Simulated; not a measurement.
Cell and atoms:

```
Cu
1.0
     4.24685    0.00000    0.00000
     0.00000    2.54811    0.00000
    -1.47675    0.00000    2.13295
Cu
2
Cartesian
  0.0000 0.0000 0.0000
  2.1234 1.2741 0.0000
```

**Say what kind of structure these coordinates give.**

The element is copper. The atoms follow space group C2/m (No. 12); the Bravais lattice is base-centred monoclinic. The cell holds two atoms. Cu bonds to twelve Cu in a cuboctahedral arrangement at 2.48 to 2.59 Å. The bonds build a three-dimensional framework.

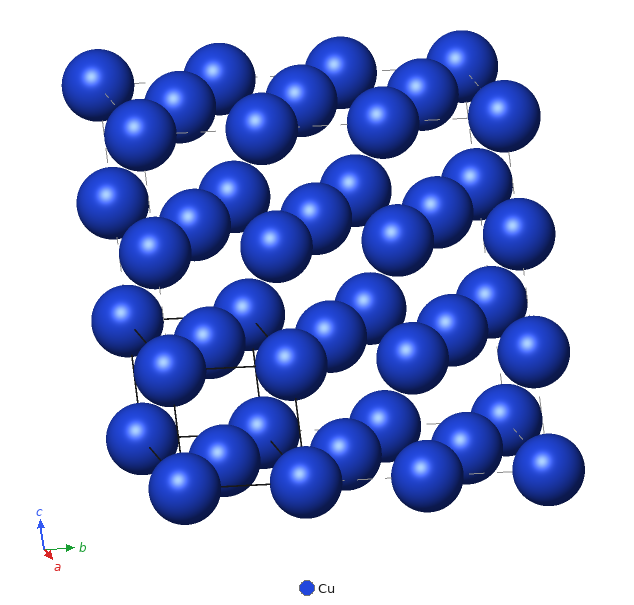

The structure above is drawn in spheres-only style and viewed slightly off an axis. The structure is repeated 1×3×3 times; solid lines mark one conventional unit cell. Colours: copper blue.

Its origin is a structure as deposited in the Crystallography Open Database. The cell was then strained or its atoms displaced on purpose. It was run through an electronic-structure code as a DFT input.

At this level of theory the cell isn't at rest (compressed, at 6 GPa), so its distances can differ from those at equilibrium, the more so the softer the solid.

The PBE single point behind this (5 atoms in its input) took 16 s of wall time on 8 threads of AMD EPYC 7R43 (Zen 3), with a peak memory of 1.2 GiB. Launch command: `dft run input.yaml --threads 8 --pin off --max-ram 20480MiB --backend cpu --events-out ev --progress --plain --runs-dir out`. The host was shared with other jobs. The program was a development build.
